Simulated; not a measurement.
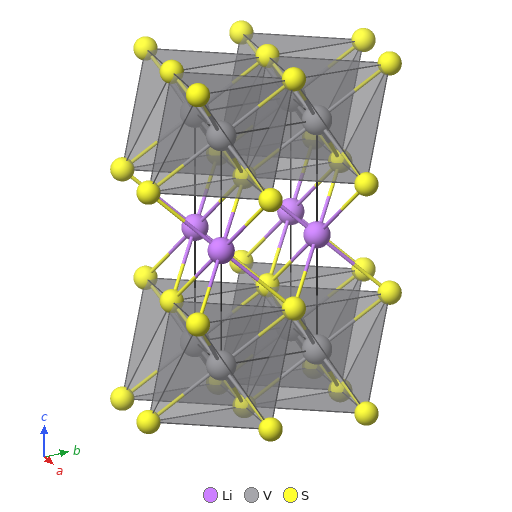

System: LiVS₂, space group P-3m1 (No. 164). The picture shows the cell.

The given structure:
```xyz
4
Lattice="3.3803 0.0000 0.0000 -1.6902 2.9274 0.0000 0.0000 0.0000 6.1381" Properties=species:S:1:pos:R:3 pbc="T T T"
Li    0.0000    0.0000    3.0690
V     0.0000    0.0000    0.0000
S     0.0000    1.9516    1.4425
S     1.6902    0.9758    4.6956
```

Input of one of the runs behind the figure:
```
crystal:
  lattice:
    - [3.3803018739, 0.0, 0.0]
    - [-1.690150937, 2.9274272953, 0.0]
    - [0.0, 0.0, 6.1381]
  atoms:
    - { symbol: Li, position: [0.0, 0.0, 0.5] }
    - { symbol: V, position: [0.0, 0.0, 0.0], spin: 2.0 }
    - { symbol: S, position: [0.3333333333, 0.6666666667, 0.235] }
    - { symbol: S, position: [0.6666666667, 0.3333333333, 0.765] }
basis:
  ecutwfc: 420
kpoints:
  mp_grid: { grid: [12, 12, 8] }
hamiltonian:
  xc: pbe
scf:
  occupations: { method: gaussian, width: 0.1 }
  lower_state_search: "off"
output:
  forces: true
  stress: true
  eigenvalues: true
  populations: true
magnetization:
  spin_polarized: true
relax:
  adjacent_minimum: "off"
  f_tol: 0.01
  max_steps: 60
  cell: { stress_tol: 0.05 }
```

Command:
```bash
dft run input.yaml --threads 1 --pin off --max-ram 2560MiB --backend cpu --events-out ev --progress --plain --runs-dir out
```

Computed with an electronic-structure code: several magnetic starts of one crystal ranked with cell and atoms relaxed in each order, signs over the magnetic atoms (u up, d down), a propagation vector with a half doubling the cell with reversed moments; plane-wave DFT of a periodic cell. Level: PBE.

- cell charge: 0 e
- exact exchange fraction: 0
- dispersion correction: none
- potentials: PAW default
- wave cutoff: 420 eV
- k mesh: 12x12x8
- k shift: none
- occupation rule: Gaussian
- occupation width: 0.1 eV

The k mesh is that of the cell as given; doubled cells use half as many points along the doubled vectors; key: 1 = non-magnetic; 2 = ferromagnetic; 3 = antiferromagnetic doubled q=(0 1/2 0).

Describe the result: the energy above the lowest of each magnetic start.

Among these starts the lowest is no. 3; the next, no. 2, is 21.8 meV/atom higher.

| magnetic start | energy above the lowest (meV/atom) | largest site moment (μB) | final order |
| --- | --- | --- | --- |
| no. 1 | 31.8 | 0.000 | non-magnetic |
| no. 2 | 21.8 | 1.672 | ferromagnetic |
| no. 3 | 0.0 | 1.389 | antiferromagnetic |

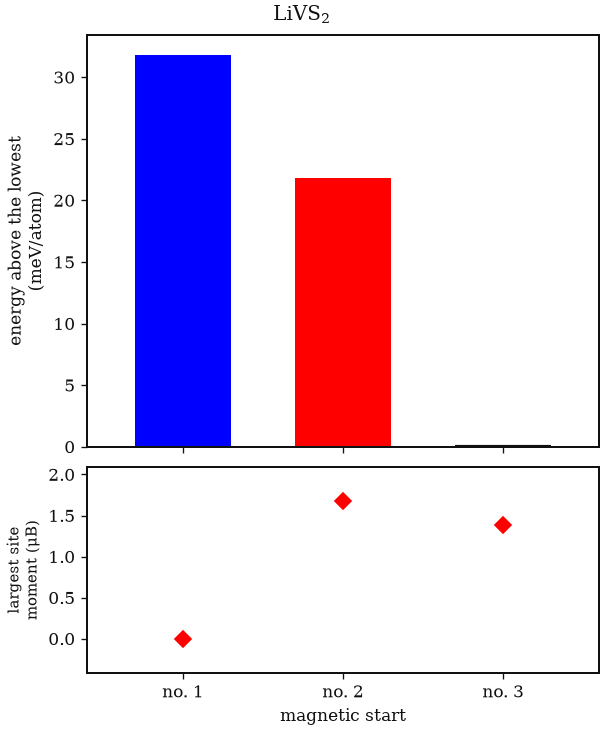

Run times: 3 timed runs behind this (PBE cell relaxation; inputs of 4 to 8 atoms) took 35 s to 4.5 min of wall time each, on one thread of Intel Xeon Platinum 8488C (Sapphire Rapids). The hosts were shared with other jobs. The program was a development build.
